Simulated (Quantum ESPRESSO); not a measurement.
# Ta: band-structure run (part 2 of 2)

Ta (2 atoms in the cell); Kohn-Sham DFT of a periodic cell, PBEsol, spin-orbit coupling, PseudoDojo 0.4 FR PBE standard, no spin polarisation (Quantum ESPRESSO 7.5); cutoff 789.13 eV, 11×11×5 k-mesh, fermi-dirac of 0.05 eV. The structure derives from a Materials Project entry.

## The program's output, continued
```
   -49.3312 -49.3312 -49.3145 -49.3145 -22.1376 -22.1376 -22.0812 -22.0812
   -13.6393 -13.6393 -13.4578 -13.4578 -13.1907 -13.1907 -13.1495 -13.1495
    11.7839  11.7839  12.9040  12.9040  16.2900  16.2900  16.7881  16.7881
    17.5602  17.5602  17.9616  17.9616  19.2363  19.2363  19.4289  19.4289
    21.4445  21.4445  21.6963  21.6963  22.3719  22.3719  22.8899  22.8899

          k = 0.1327 0.3830 0.0000 (  1896 PWs)   bands (ev):

   -49.3245 -49.3245 -49.2784 -49.2784 -22.2417 -22.2417 -22.0912 -22.0912
   -13.8493 -13.8493 -13.4632 -13.4632 -13.3904 -13.3904 -13.1728 -13.1728
    11.6491  11.6491  14.7847  14.7847  15.9624  15.9624  16.6115  16.6115
    17.5267  17.5267  18.5406  18.5406  19.0249  19.0249  19.8092  19.8092
    20.6091  20.6091  21.2222  21.2222  23.1502  23.1502  25.9652  25.9652

          k = 0.1327 0.3830 0.1639 (  1893 PWs)   bands (ev):

   -49.3201 -49.3201 -49.2829 -49.2829 -22.2273 -22.2273 -22.1056 -22.1056
   -13.8118 -13.8118 -13.4972 -13.4972 -13.3738 -13.3738 -13.1962 -13.1962
    11.9116  11.9116  14.5665  14.5665  15.7756  15.7756  16.7226  16.7226
    17.4119  17.4119  18.0257  18.0257  19.5437  19.5437  19.9284  19.9284
    20.8918  20.8918  21.1767  21.1767  22.9110  22.9110  24.6003  24.6003

          k = 0.1327 0.3830 0.3278 (  1888 PWs)   bands (ev):

   -49.3086 -49.3086 -49.2944 -49.2944 -22.1897 -22.1897 -22.1432 -22.1432
   -13.7143 -13.7143 -13.5915 -13.5915 -13.3249 -13.3249 -13.2536 -13.2536
    12.6465  12.6465  13.6757  13.6757  16.0187  16.0187  16.6568  16.6568
    17.1271  17.1271  17.6193  17.6193  19.8131  19.8131  20.1919  20.1919
    21.4412  21.4412  21.6934  21.6934  22.3222  22.3222  23.1522  23.1522

          k = 0.1327 0.5363 0.0000 (  1880 PWs)   bands (ev):

   -49.2959 -49.2959 -49.2605 -49.2605 -22.2843 -22.2843 -22.1740 -22.1740
   -13.8949 -13.8949 -13.6960 -13.6960 -13.5165 -13.5165 -13.2410 -13.2410
    12.8582  12.8582  14.8968  14.8968  15.2480  15.2480  16.7063  16.7063
    17.5132  17.5132  17.9683  17.9683  19.1034  19.1034  20.2214  20.2214
    22.0908  22.0908  22.8072  22.8072  23.1477  23.1477  25.7320  25.7320

          k = 0.1327 0.5363 0.1639 (  1890 PWs)   bands (ev):

   -49.2925 -49.2925 -49.2639 -49.2639 -22.2740 -22.2740 -22.1847 -22.1847
   -13.8815 -13.8815 -13.7203 -13.7203 -13.4846 -13.4846 -13.2614 -13.2614
    12.9788  12.9788  14.7033  14.7033  15.3391  15.3391  16.6111  16.6111
    17.3805  17.3805  18.1053  18.1053  19.1825  19.1825  20.4745  20.4745
    22.0405  22.0405  22.4172  22.4172  23.2870  23.2870  24.9713  24.9713

          k = 0.1327 0.5363 0.3278 (  1894 PWs)   bands (ev):

   -49.2837 -49.2837 -49.2728 -49.2728 -22.2467 -22.2467 -22.2126 -22.2126
   -13.8431 -13.8431 -13.7752 -13.7752 -13.4095 -13.4095 -13.3194 -13.3194
    13.3771  13.3771  14.0426  14.0426  15.7628  15.7628  16.2956  16.2956
    17.5165  17.5165  17.8574  17.8574  19.7527  19.7527  20.6658  20.6658
    21.6910  21.6910  22.6128  22.6128  23.1795  23.1795  23.4592  23.4592

          k = 0.1327 0.6895 0.0000 (  1887 PWs)   bands (ev):

   -49.2724 -49.2724 -49.2483 -49.2483 -22.3131 -22.3131 -22.2427 -22.2427
   -13.9589 -13.9589 -13.8791 -13.8791 -13.5556 -13.5556 -13.2998 -13.2998
    13.7532  13.7532  14.5172  14.5172  14.7592  14.7592  16.8989  16.8989
    17.5490  17.5490  18.1989  18.1989  18.7225  18.7225  21.8314  21.8314
    23.0313  23.0313  23.3036  23.3036  24.5287  24.5287  26.2523  26.2523

          k = 0.1327 0.6895 0.1639 (  1888 PWs)   bands (ev):

   -49.2701 -49.2701 -49.2506 -49.2506 -22.3067 -22.3067 -22.2497 -22.2497
   -13.9631 -13.9631 -13.8957 -13.8957 -13.5182 -13.5182 -13.3132 -13.3132
    13.5776  13.5776  14.4302  14.4302  15.2173  15.2173  16.1977  16.1977
    17.9561  17.9561  18.3315  18.3315  19.0902  19.0902  21.7745  21.7745
    22.2798  22.2798  23.5672  23.5672  24.5717  24.5717  25.4029  25.4029

          k = 0.1327 0.6895 0.3278 (  1892 PWs)   bands (ev):

   -49.2641 -49.2641 -49.2566 -49.2566 -22.2896 -22.2896 -22.2678 -22.2678
   -13.9647 -13.9647 -13.9246 -13.9246 -13.4394 -13.4394 -13.3566 -13.3566
    13.6052  13.6052  14.0365  14.0365  15.6085  15.6085  15.9567  15.9567
    18.0805  18.0805  18.5890  18.5890  19.8628  19.8628  20.8399  20.8399
    22.2646  22.2646  23.3980  23.3980  24.2106  24.2106  24.6480  24.6480

          k = 0.1327 0.8427 0.0000 (  1878 PWs)   bands (ev):

   -49.2627 -49.2627 -49.2446 -49.2446 -22.3208 -22.3208 -22.2715 -22.2715
   -13.9709 -13.9709 -13.9659 -13.9659 -13.5566 -13.5566 -13.3253 -13.3253
    14.0715  14.0715  14.3017  14.3017  14.5863  14.5863  17.2240  17.2240
    17.4283  17.4283  18.2012  18.2012  18.6574  18.6574  22.9376  22.9376
    23.2106  23.2106  23.6965  23.6965  25.4827  25.4827  26.1481  26.1481

          k = 0.1327 0.8427 0.1639 (  1889 PWs)   bands (ev):

   -49.2610 -49.2610 -49.2463 -49.2463 -22.3165 -22.3165 -22.2766 -22.2766
   -13.9890 -13.9890 -13.9708 -13.9708 -13.5198 -13.5198 -13.3352 -13.3352
    13.6688  13.6688  14.3081  14.3081  15.3071  15.3071  16.0309  16.0309
    17.8992  17.8992  18.6678  18.6678  19.1725  19.1725  22.1502  22.1502
    23.0983  23.0983  23.7396  23.7396  24.9814  24.9814  25.9985  25.9985

          k = 0.1327 0.8427 0.3278 (  1899 PWs)   bands (ev):

   -49.2565 -49.2565 -49.2509 -49.2509 -22.3048 -22.3048 -22.2895 -22.2895
   -14.0123 -14.0123 -13.9810 -13.9810 -13.4451 -13.4451 -13.3698 -13.3698
    13.6022  13.6022  14.0032  14.0032  15.6133  15.6133  15.7987  15.7987
    18.1224  18.1224  18.9966  18.9966  20.0610  20.0610  21.0075  21.0075
    22.9986  22.9986  23.3045  23.3045  24.8196  24.8196  25.4737  25.4737

          k = 0.2654 0.4597 0.0000 (  1893 PWs)   bands (ev):

   -49.2995 -49.2995 -49.2626 -49.2626 -22.2790 -22.2790 -22.1627 -22.1627
   -13.8655 -13.8655 -13.6509 -13.6509 -13.5223 -13.5223 -13.2596 -13.2596
    12.7968  12.7968  15.3559  15.3559  15.7385  15.7385  16.0321  16.0321
    17.3831  17.3831  17.9279  17.9279  19.0882  19.0882  19.6177  19.6177
    21.9475  21.9475  22.7694  22.7694  22.8968  22.8968  25.8702  25.8702

          k = 0.2654 0.4597 0.1639 (  1893 PWs)   bands (ev):

   -49.2960 -49.2960 -49.2662 -49.2662 -22.2680 -22.2680 -22.1740 -22.1740
   -13.8500 -13.8500 -13.6735 -13.6735 -13.4954 -13.4954 -13.2796 -13.2796
    12.9697  12.9697  15.0059  15.0059  15.8232  15.8232  16.1402  16.1402
    17.4636  17.4636  17.6498  17.6498  18.9786  18.9786  20.0585  20.0585
    21.9336  21.9336  22.3020  22.3020  23.2313  23.2313  25.1562  25.1562

          k = 0.2654 0.4597 0.3278 (  1895 PWs)   bands (ev):

   -49.2868 -49.2868 -49.2754 -49.2754 -22.2392 -22.2392 -22.2033 -22.2033
   -13.8087 -13.8087 -13.7269 -13.7269 -13.4290 -13.4290 -13.3340 -13.3340
    13.4731  13.4731  14.2291  14.2291  16.1453  16.1453  16.3836  16.3836
    17.0666  17.0666  17.3005  17.3005  19.4097  19.4097  20.3980  20.3980
    21.6455  21.6455  22.6077  22.6077  23.2300  23.2300  23.6297  23.6297

          k = 0.2654 0.6129 0.0000 (  1891 PWs)   bands (ev):

   -49.2750 -49.2750 -49.2494 -49.2494 -22.3099 -22.3099 -22.2325 -22.2325
   -13.8995 -13.8995 -13.8162 -13.8162 -13.6082 -13.6082 -13.3523 -13.3523
    13.9923  13.9923  14.9975  14.9975  15.4054  15.4054  16.3546  16.3546
    17.4405  17.4405  17.9233  17.9233  18.5524  18.5524  20.4741  20.4741
    22.5611  22.5611  22.7456  22.7456  24.6162  24.6162  26.6962  26.6962

          k = 0.2654 0.6129 0.1639 (  1887 PWs)   bands (ev):

   -49.2726 -49.2726 -49.2519 -49.2519 -22.3028 -22.3028 -22.2402 -22.2402
   -13.9092 -13.9092 -13.8307 -13.8307 -13.5699 -13.5699 -13.3636 -13.3636
    13.9643  13.9643  14.8820  14.8820  15.5341  15.5341  16.4386  16.4386
    17.4100  17.4100  17.8490  17.8490  18.5198  18.5198  20.7462  20.7462
    21.7506  21.7506  23.3539  23.3539  24.8005  24.8005  25.9215  25.9215

          k = 0.2654 0.6129 0.3278 (  1903 PWs)   bands (ev):

   -49.2662 -49.2662 -49.2583 -49.2583 -22.2839 -22.2839 -22.2600 -22.2600
   -13.9207 -13.9207 -13.8530 -13.8530 -13.4967 -13.4967 -13.3988 -13.3988
    14.0723  14.0723  14.4588  14.4588  15.9522  15.9522  16.4685  16.4685
    17.3310  17.3310  17.5276  17.5276  19.0588  19.0588  20.1831  20.1831
    22.0033  22.0033  23.7129  23.7129  24.4329  24.4329  24.8346  24.8346

          k = 0.2654 0.7661 0.0000 (  1887 PWs)   bands (ev):

   -49.2587 -49.2587 -49.2433 -49.2433 -22.3230 -22.3230 -22.2795 -22.2795
   -13.9408 -13.9408 -13.9101 -13.9101 -13.6258 -13.6258 -13.4193 -13.4193
    14.6617  14.6617  14.8021  14.8021  15.0850  15.0850  16.7433  16.7433
    17.3779  17.3779  17.8765  17.8765  18.6358  18.6358  21.7115  21.7115
    22.4136  22.4136  22.9277  22.9277  25.7983  25.7983  26.3877  26.3877

          k = 0.2654 0.7661 0.1639 (  1889 PWs)   bands (ev):

   -49.2573 -49.2573 -49.2448 -49.2448 -22.3193 -22.3193 -22.2840 -22.2840
   -13.9625 -13.9625 -13.9200 -13.9200 -13.5871 -13.5871 -13.4222 -13.4222
    14.2296  14.2296  15.0642  15.0642  15.5074  15.5074  16.1740  16.1740
    17.3896  17.3896  17.9656  17.9656  19.0394  19.0394  21.5134  21.5134
    21.9027  21.9027  23.3974  23.3974  25.6519  25.6519  26.3034  26.3034

          k = 0.2654 0.7661 0.3278 (  1895 PWs)   bands (ev):

   -49.2534 -49.2534 -49.2486 -49.2486 -22.3090 -22.3090 -22.2955 -22.2955
   -13.9959 -13.9959 -13.9290 -13.9290 -13.5243 -13.5243 -13.4356 -13.4356
    14.1839  14.1839  14.6193  14.6193  15.8839  15.8839  16.3770  16.3770
    17.1810  17.1810  17.9427  17.9427  19.6009  19.6009  20.3304  20.3304
    22.5355  22.5355  23.5571  23.5571  25.5483  25.5483  26.0759  26.0760

          k = 0.3981 0.6895 0.0000 (  1895 PWs)   bands (ev):

   -49.2572 -49.2572 -49.2429 -49.2429 -22.3238 -22.3238 -22.2818 -22.2818
   -13.8978 -13.8978 -13.8889 -13.8889 -13.6632 -13.6632 -13.4788 -13.4788
    14.9342  14.9342  15.0988  15.0988  15.8666  15.8666  16.1083  16.1083
    17.2262  17.2262  17.7614  17.7614  18.6175  18.6175  21.0477  21.0477
    22.1332  22.1332  22.5619  22.5619  25.8597  25.8597  26.1144  26.1144

          k = 0.3981 0.6895 0.1639 (  1886 PWs)   bands (ev):

   -49.2558 -49.2558 -49.2442 -49.2442 -22.3202 -22.3202 -22.2862 -22.2862
   -13.9376 -13.9376 -13.8862 -13.8862 -13.6253 -13.6253 -13.4754 -13.4754
    14.8660  14.8660  15.0115  15.0115  15.8725  15.8725  16.3462  16.3462
    17.2696  17.2696  17.4507  17.4507  18.6542  18.6542  21.2091  21.2091
    21.4600  21.4600  23.2632  23.2632  25.9604  25.9604  26.0112  26.0112

          k = 0.3981 0.6895 0.3278 (  1893 PWs)   bands (ev):

   -49.2522 -49.2522 -49.2478 -49.2478 -22.3104 -22.3104 -22.2973 -22.2973
   -13.9807 -13.9807 -13.8904 -13.8904 -13.5750 -13.5750 -13.4714 -13.4714
    14.7472  14.7472  14.8706  14.8706  16.1057  16.1057  16.6047  16.6047
    16.9321  16.9321  17.4051  17.4051  18.9301  18.9301  19.8565  19.8565
    22.4845  22.4845  23.6542  23.6542  26.0204  26.0204  26.1276  26.1277

          k = 0.3981 0.8427 0.0000 (  1900 PWs)   bands (ev):

   -49.2486 -49.2486 -49.2424 -49.2424 -22.3231 -22.3231 -22.3060 -22.3060
   -13.9202 -13.9202 -13.8925 -13.8925 -13.6575 -13.6575 -13.5531 -13.5531
    14.9471  14.9471  15.4858  15.4858  15.8511  15.8511  16.3605  16.3605
    17.2636  17.2636  17.3975  17.3975  18.8911  18.8911  21.6509  21.6509
    21.9640  21.9640  22.2910  22.2910  25.1627  25.1627  25.3932  25.3932

          k = 0.3981 0.8427 0.1639 (  1893 PWs)   bands (ev):

   -49.2480 -49.2480 -49.2430 -49.2430 -22.3219 -22.3219 -22.3080 -22.3080
   -13.9559 -13.9559 -13.8966 -13.8966 -13.6306 -13.6306 -13.5353 -13.5353
    14.9178  14.9178  15.6616  15.6616  15.9296  15.9296  15.9751  15.9751
    17.1488  17.1488  17.4540  17.4540  18.9694  18.9694  21.1383  21.1383
    22.0462  22.0462  22.7774  22.7774  25.3216  25.3216  25.5561  25.5561

          k = 0.3981 0.8427 0.3278 (  1890 PWs)   bands (ev):

   -49.2464 -49.2464 -49.2445 -49.2445 -22.3184 -22.3184 -22.3128 -22.3128
   -14.0028 -14.0028 -13.9001 -13.9001 -13.6067 -13.6067 -13.5007 -13.5007
    14.9594  14.9594  15.3221  15.3221  16.0053  16.0053  16.2132  16.2132
    17.0020  17.0020  17.3624  17.3624  19.1967  19.1967  19.9155  19.9155
    22.8064  22.8064  23.2182  23.2182  26.2328  26.2328  26.3665  26.3665

     the Fermi energy is    17.8250 ev

!    total energy              =    -260.41810469 Ry
     estimated scf accuracy    <          3.3E-10 Ry
     smearing contrib. (-TS)   =      -0.00140409 Ry
     internal energy E=F+TS    =    -260.41670060 Ry

     The total energy is F=E-TS. E is the sum of the following terms:
     one-electron contribution =     -38.20825376 Ry
     hartree contribution      =      30.58072219 Ry
     xc contribution           =     -58.79588546 Ry
     ewald contribution        =    -193.99328356 Ry

     convergence has been achieved in   7 iterations

     Forces acting on atoms (cartesian axes, Ry/au):

     atom    1 type  1   force =     0.00000000    0.00000000    0.00000000
     atom    2 type  1   force =     0.00000000    0.00000000    0.00000000

     Total force =     0.000000     Total SCF correction =     0.000000

     Computing stress (Cartesian axis) and pressure

          total   stress  (Ry/bohr**3)                   (kbar)     P=      -65.66
  -0.00046426  -0.00000000  -0.00000000          -68.29       -0.00       -0.00
  -0.00000000  -0.00046426   0.00000000           -0.00      -68.29        0.00
  -0.00000000   0.00000000  -0.00041050           -0.00        0.00      -60.39

=------------------------------------------------------------------------------=
   JOB DONE.
=------------------------------------------------------------------------------=
```

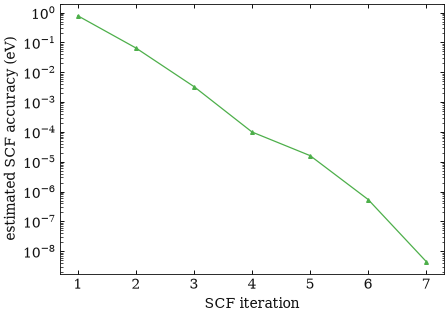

Fig. 1: Convergence of the self-consistent field: estimated SCF accuracy against the iteration. The field takes 7 iterations in all.

The run was set up as follows.

## Input file
```
&CONTROL
  calculation = 'scf'
  prefix = 'pwscf'
  outdir = './tmp'
  pseudo_dir = './pseudo'
  tprnfor = .true.
  tstress = .true.
  disk_io = 'low'
/
&SYSTEM
  ibrav = 0
  celldm(1) = 8
  nat = 2
  ntyp = 1
  ecutwfc = 58
  nbnd = 40
  input_dft = 'pbesol'
  occupations = 'smearing'
  smearing = 'fd'
  degauss = 0.00367493
  noncolin = .true.
  lspinorb = .true.
/
&ELECTRONS
  conv_thr = 4d-10
  electron_maxstep = 120
  mixing_beta = 0.5
/
ATOMIC_SPECIES
Ta   180.9479 Ta.upf
CELL_PARAMETERS alat
  0.6851136095909   0.0000000000000   0.0000000000000
 -0.3425568047955   0.5933257903845   0.0000000000000
  0.0000000000000   0.0000000000000   1.2203553680969
ATOMIC_POSITIONS crystal
Ta     0.3333333333    0.6666666667    0.2500000000
Ta     0.6666666667    0.3333333333    0.7500000000
K_POINTS automatic
11 11 5 0 0 0
```

## File bands.in
```
&CONTROL
  calculation = 'bands'
  prefix = 'pwscf'
  outdir = './tmp'
  pseudo_dir = './pseudo'
  disk_io = 'low'
  verbosity = 'high'
/
&SYSTEM
  ibrav = 0
  celldm(1) = 8
  nat = 2
  ntyp = 1
  ecutwfc = 58
  nbnd = 40
  input_dft = 'pbesol'
  occupations = 'smearing'
  smearing = 'fd'
  degauss = 0.00367493
  noncolin = .true.
  lspinorb = .true.
/
&ELECTRONS
  conv_thr = 1d-08
  electron_maxstep = 120
  mixing_beta = 0.5
  diago_full_acc = .true.
  startingwfc = 'random'
/
ATOMIC_SPECIES
Ta   180.9479 Ta.upf
CELL_PARAMETERS alat
  0.6851136095909   0.0000000000000   0.0000000000000
 -0.3425568047955   0.5933257903845   0.0000000000000
  0.0000000000000   0.0000000000000   1.2203553680969
ATOMIC_POSITIONS crystal
Ta     0.3333333333    0.6666666667    0.2500000000
Ta     0.6666666667    0.3333333333    0.7500000000
K_POINTS crystal
60
 0.0000000000  0.0000000000  0.0000000000 1
 0.0625000000  0.0000000000  0.0000000000 1
 0.1250000000  0.0000000000  0.0000000000 1
 0.1875000000  0.0000000000  0.0000000000 1
 0.2500000000  0.0000000000  0.0000000000 1
 0.3125000000  0.0000000000  0.0000000000 1
 0.3750000000  0.0000000000  0.0000000000 1
 0.4375000000  0.0000000000  0.0000000000 1
 0.5000000000  0.0000000000  0.0000000000 1
 0.4583333333  0.0833333333  0.0000000000 1
 0.4166666667  0.1666666667  0.0000000000 1
 0.3750000000  0.2500000000  0.0000000000 1
 0.3333333333  0.3333333333  0.0000000000 1
 0.2962962963  0.2962962963  0.0000000000 1
 0.2592592593  0.2592592593  0.0000000000 1
 0.2222222222  0.2222222222  0.0000000000 1
 0.1851851852  0.1851851852  0.0000000000 1
 0.1481481481  0.1481481481  0.0000000000 1
 0.1111111111  0.1111111111  0.0000000000 1
 0.0740740741  0.0740740741  0.0000000000 1
 0.0370370370  0.0370370370  0.0000000000 1
 0.0000000000  0.0000000000  0.0000000000 1
 0.0000000000  0.0000000000  0.1250000000 1
 0.0000000000  0.0000000000  0.2500000000 1
 0.0000000000  0.0000000000  0.3750000000 1
 0.0000000000  0.0000000000  0.5000000000 1
 0.0625000000  0.0000000000  0.5000000000 1
 0.1250000000  0.0000000000  0.5000000000 1
 0.1875000000  0.0000000000  0.5000000000 1
 0.2500000000  0.0000000000  0.5000000000 1
 0.3125000000  0.0000000000  0.5000000000 1
 0.3750000000  0.0000000000  0.5000000000 1
 0.4375000000  0.0000000000  0.5000000000 1
 0.5000000000  0.0000000000  0.5000000000 1
 0.4666666667  0.0666666667  0.5000000000 1
 0.4333333333  0.1333333333  0.5000000000 1
 0.4000000000  0.2000000000  0.5000000000 1
 0.3666666667  0.2666666667  0.5000000000 1
 0.3333333333  0.3333333333  0.5000000000 1
 0.3030303030  0.3030303030  0.5000000000 1
 0.2727272727  0.2727272727  0.5000000000 1
 0.2424242424  0.2424242424  0.5000000000 1
 0.2121212121  0.2121212121  0.5000000000 1
 0.1818181818  0.1818181818  0.5000000000 1
 0.1515151515  0.1515151515  0.5000000000 1
 0.1212121212  0.1212121212  0.5000000000 1
 0.0909090909  0.0909090909  0.5000000000 1
 0.0606060606  0.0606060606  0.5000000000 1
 0.0303030303  0.0303030303  0.5000000000 1
 0.0000000000  0.0000000000  0.5000000000 1
 0.5000000000  0.0000000000  0.5000000000 1
 0.5000000000  0.0000000000  0.3750000000 1
 0.5000000000  0.0000000000  0.2500000000 1
 0.5000000000  0.0000000000  0.1250000000 1
 0.5000000000  0.0000000000  0.0000000000 1
 0.3333333333  0.3333333333  0.0000000000 1
 0.3333333333  0.3333333333  0.1250000000 1
 0.3333333333  0.3333333333  0.2500000000 1
 0.3333333333  0.3333333333  0.3750000000 1
 0.3333333333  0.3333333333  0.5000000000 1
```

Launch command:
```bash
OMP_NUM_THREADS=1 mpirun -n 2 pw.x -nk 2 -in pw.in > pw.out
OMP_NUM_THREADS=1 mpirun -n 2 pw.x -nk 2 -in bands.in > bands.out
```

## Key numbers

```csv
quantity,value
outcome,converged
space group (tolerance 0.01 Å),P6₃/mmc (194)
electrons treated,26
free energy,−3543.1688 eV
Fermi energy,17.825 eV
gap on the k-point mesh,none (metallic)
pressure,−6.57 GPa
largest force (length of the vector),under 0.001 eV/Å
hardware,"2 threads of Intel Xeon (Sapphire Rapids), 16 GiB of memory available, shared host"
wall time,1.7 min (CPU time 3.4 min)
peak memory,0.28 GiB
```

Further notes kept with the run: potentials made for another functional. Points of doubt noted for this run: potentials made for another functional. The cell is under a tension of 6.6 GPa at this level, so it is not at its volume of zero pressure.
